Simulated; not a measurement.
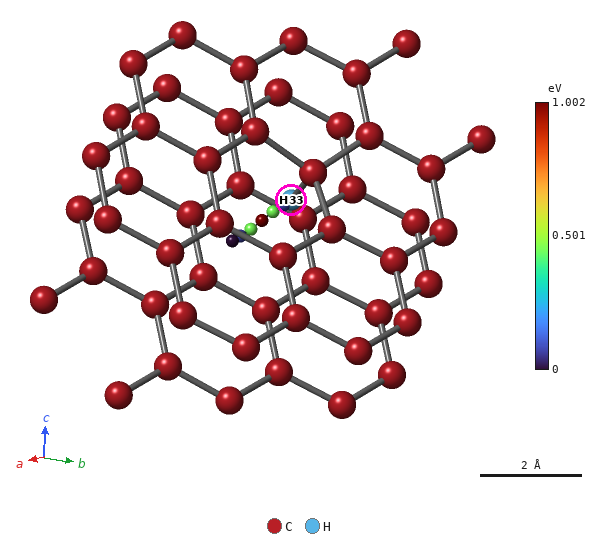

A nudged-elastic-band calculation for a defect cell of composition HC32 (33 atoms in the cell). Images are numbered from 0 (start) to 6 (end). The start is drawn whole; smaller spheres mark the moving atoms (H) in the later images, joined by lines and coloured by the energy of the image relative to the start. Style: ball-and-stick. Shown: the atoms within 5.0 Å of the middle of the path, slightly off an axis. The moving atom is ringed, with any periodic copies. Bonds to atoms that aren't drawn are left out.

These are results of an electronic-structure code, DFT PBE+D3(BJ), scalar-relativistic, plane waves, PAW, not measurements. Run with plane-wave cutoff 420 eV; k-point mesh 2 × 2 × 2; Gaussian smearing 0.02 eV; spin collinear; 5 movable images; climbing image.

Question: What moves, how far, and at what cost in energy?

Answer: The H atom travels furthest, 1.51 Å from end to end, along [1 −1 −1], on a path that bends up to 0.10 Å away from the straight line. At the highest image its nearest neighbour (C) is 1.58 Å away, against 1.12 Å at the start, and the surrounding atoms stand up to 0.17 Å off the mean of their end positions. Breaking: C–H (1.12 → 2.43 Å). Forming: C–H (2.43 → 1.12 Å). The two ends have the same energy, and the highest point, image 3, lies 1.00 eV above the start. The band converged in 6 iterations, with a climbing image at the top.

Limits of the set-up: the k-point mesh may be coarse for a cell with partly filled bands; the periodic images lie only 6.6 Å apart, so the values are limited by the cell's size.

Cost: 11 min on 4 threads of Arm Neoverse V2, with other jobs on the host, peak memory 2.2 GiB.
